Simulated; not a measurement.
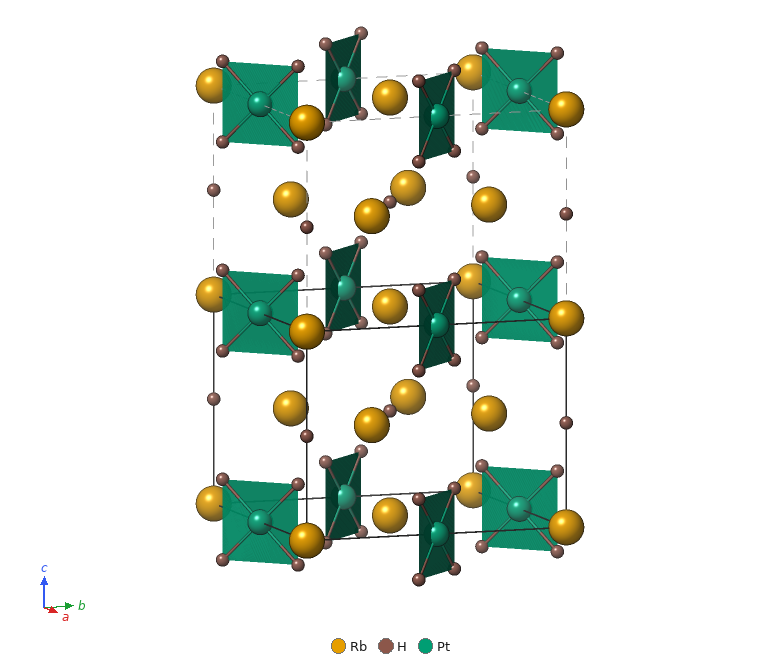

Polyhedra are drawn about Pt (bonds: H–Pt below 1.9 Å); other atoms are plain spheres.

Rb₃H₅Pt (space group P4/mbm, No. 127): the end point of a relaxation with DFT, PBE, plane waves, PAW.

Sharing among the drawn polyhedra:

| site | polyhedron | corner-sharing neighbours | edge-sharing | face-sharing | bond (Å) |
| --- | --- | --- | --- | --- | --- |
| Pt | PtH4 square | 0 | 0 | 0 | 1.66 |

The squares are isolated from each other. Their corner atoms also have Rb as close neighbours (those links are not drawn).

Cost: the PBE relaxation behind this (18 atoms in its input) needed 73 s on one NVIDIA H100 GPU, with 4 threads of AMD EPYC 7R13 (Zen 3). The host was shared, and the program was a development build.
